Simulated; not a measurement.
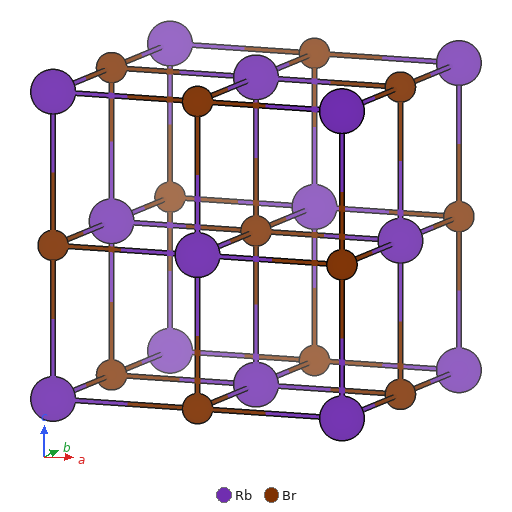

System: RbBr, space group Fm-3m (No. 225). The picture shows the conventional cell.

Starting cell:
```
CELL_PARAMETERS angstrom
0.00000 3.45595 3.45595
3.45595 0.00000 3.45595
3.45595 3.45595 0.00000
ATOMIC_POSITIONS crystal
Rb 0.00000 0.00000 0.00000
Br 0.50000 0.50000 0.50000
```

How it was computed, with an electronic-structure code: periodic Kohn-Sham DFT of a crystal at fixed atoms, scaled to the stated factor times the given cell, energy less spherical unpolarised free atoms. Level: LDA.

```
           setting              value
            method  all-electron LAPW
        relativity             scalar
            k mesh              6×6×6
       occupations        Fermi–Dirac
    smearing width            0.03 eV
basis error target       1 (meV/atom)
           nucleus           Gaussian
```

V(given) is 41.28 Å³/atom.

Predict the energy less free atoms against V/V(given). The V/V(given) takes the values 0.941, 0.970, 1.000, 1.030, 1.060.

The energy less free atoms rises from −3.3523 eV/atom at V/V(given) 0.941 to −3.3072 eV/atom at 1.060.

```
V/V(given)  energy less free atoms (eV/atom)
     0.941                           -3.3523
     0.970                           -3.3449
     1.000                           -3.3345
     1.030                           -3.3218
     1.060                           -3.3072
```

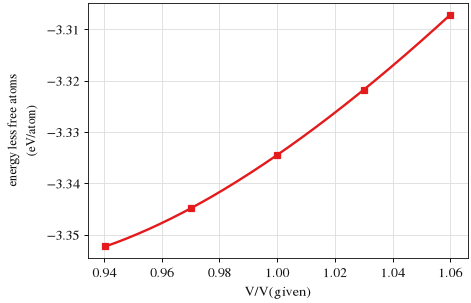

Keep in mind: the volumes run don't bracket the minimum of the energy, so any equilibrium value is extrapolated.

Time and hardware: 5 timed runs behind this (inputs of 2 atoms) needed 1.8 to 3.6 s of wall time each (median 2 s), on one thread (processor not recorded). The program was a development build.
